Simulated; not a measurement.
Consider WSe2.

```cif
data_structure
_symmetry_space_group_name_H-M 'P 1'
_symmetry_Int_Tables_number 1
_cell_length_a 3.2703
_cell_length_b 3.2703
_cell_length_c 16.6612
_cell_angle_alpha 90.000
_cell_angle_beta 90.000
_cell_angle_gamma 120.000
_cell_volume 154.31
loop_
_atom_site_label
_atom_site_type_symbol
_atom_site_fract_x
_atom_site_fract_y
_atom_site_fract_z
_atom_site_occupancy
W1 W 0.00000 0.00000 0.00000 1
Se1 Se 0.33333 0.66667 0.10040 1
Se2 Se 0.33333 0.66667 0.89960 1
```

Space group P-6m2; a cell that goes back to a database of computed crystals (as listed there, or changed since), not necessarily the ambient phase.

These are results of DFT PBEsol, scalar-relativistic, plane waves, PAW, not measurements.

> Predict the valence pseudo-density and electron localisation function between the atoms.

W–Se (2.52 Å): ρ at the midpoint is about 0.56 e/Å³; the ELF is about 0.55 at the midpoint.

> Metal or insulator at this level of theory?

It is gapped, with a Kohn–Sham gap of 1.7 eV at the computed k-points (the band edges may lie off the mesh, which would make the gap smaller).

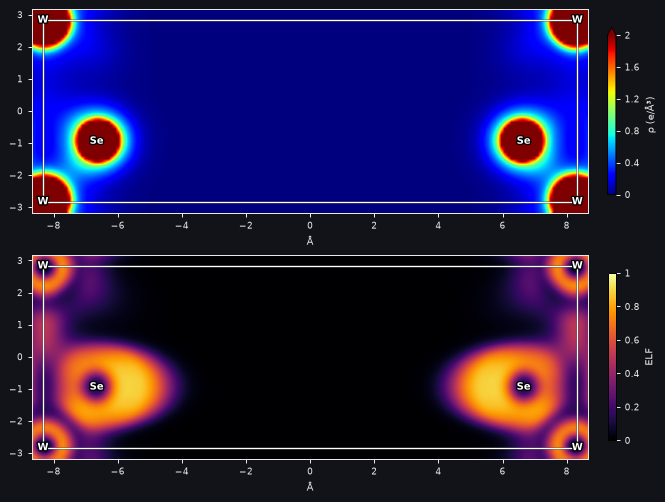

Computed valence pseudo-density and electron localisation function on the (110) plane of the conventional cell, in this order. 

The density is the valence pseudo-density of a PAW calculation; it isn't the true density close to the nuclei.

Timing: a run of the PBEsol cell relaxation behind this (3 atoms in its input) took 20 s of wall time on 4 threads of Arm Neoverse V2, with a peak memory of 0.53 GiB. The command was `dft run input.yaml --threads 4 --pin off --max-ram 9216MiB --backend cpu --events-out ev --progress --plain --runs-dir out`. The host was shared, and the program was a development build.
